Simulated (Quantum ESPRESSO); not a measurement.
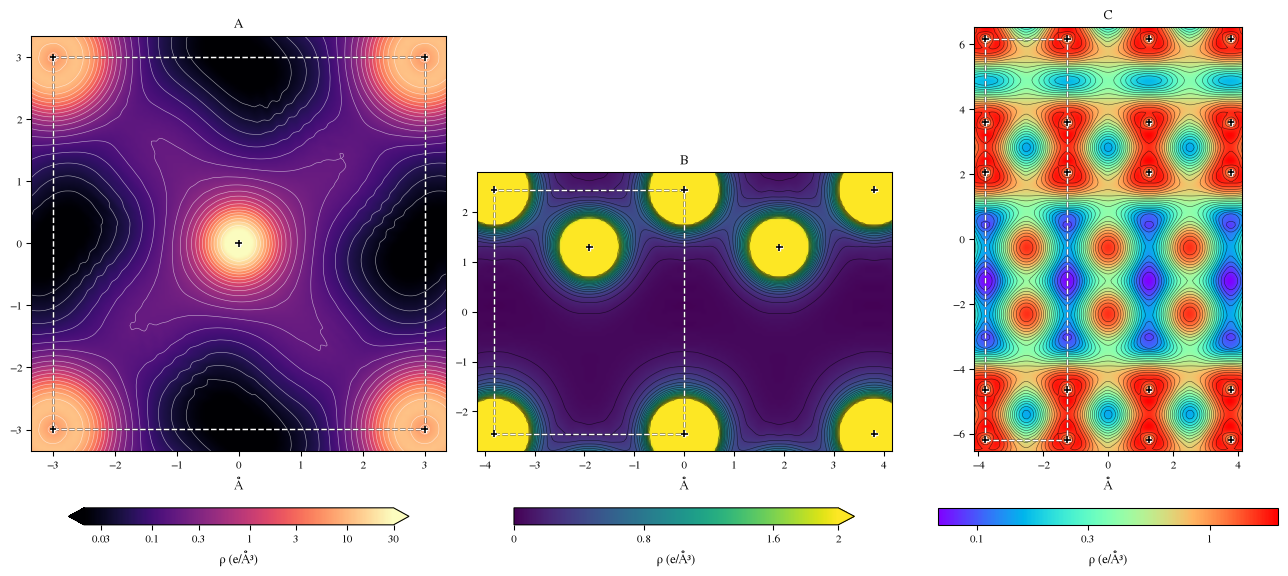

The valence charge density (pseudo) of 3 systems, each on a plane through atoms (crosses mark nuclei in the plane).

Level of theory: Quantum ESPRESSO 7.5, Kohn-Sham DFT of a periodic cell, PBE, SSSP 1.3 efficiency PBE.

System 1: SnO, the (010) plane of the conventional cell. Space group P4/nmm; a cell that goes back to a database of computed crystals (as listed there, or changed since), not necessarily the ambient phase; not relaxed (largest force 0.4 eV/Å); computed pressure about 4 GPa in this cell.

```cif
data_structure
_symmetry_space_group_name_H-M 'P 1'
_symmetry_Int_Tables_number 1
_cell_length_a 3.8137
_cell_length_b 3.8137
_cell_length_c 4.8869
_cell_angle_alpha 90.000
_cell_angle_beta 90.000
_cell_angle_gamma 90.000
_cell_volume 71.08
loop_
_atom_site_label
_atom_site_type_symbol
_atom_site_fract_x
_atom_site_fract_y
_atom_site_fract_z
_atom_site_occupancy
Sn1 Sn 0.50000 0.00000 0.76463 1
Sn2 Sn 0.00000 0.50000 0.23537 1
O1 O 0.00000 0.00000 0.00000 1
O2 O 0.50000 0.50000 0.00000 1
```

System 2: C, the (010) plane of the conventional cell. Space group P6₃/mmc; not relaxed (largest force 0.3 eV/Å); computed pressure about 2 GPa in this cell.

System 3: GaAgSe2, the (001) plane of the conventional cell. Space group I-42d; not relaxed (largest force 0.6 eV/Å); computed pressure about 3 GPa in this cell.

### Which map belongs to which system?

Panel A is system 3, GaAgSe2: the plane holds Ag and Ga. Panel B is system 1, SnO: the plane holds Sn and O. Sn–O (2.23 Å): ρ is about 0.46 e/Å³ halfway. Panel C is system 2, C: the plane holds C. C–C (1.54 Å): ρ is about 1.6 e/Å³ halfway.

Cost: 3 timed runs behind this (PBE single point; inputs of 4 to 12 atoms) took 62 s to 7.6 min of wall time each, on 1 to 2 threads or MPI ranks of various Arm Neoverse and Intel Xeon processors. The hosts were shared with other jobs.
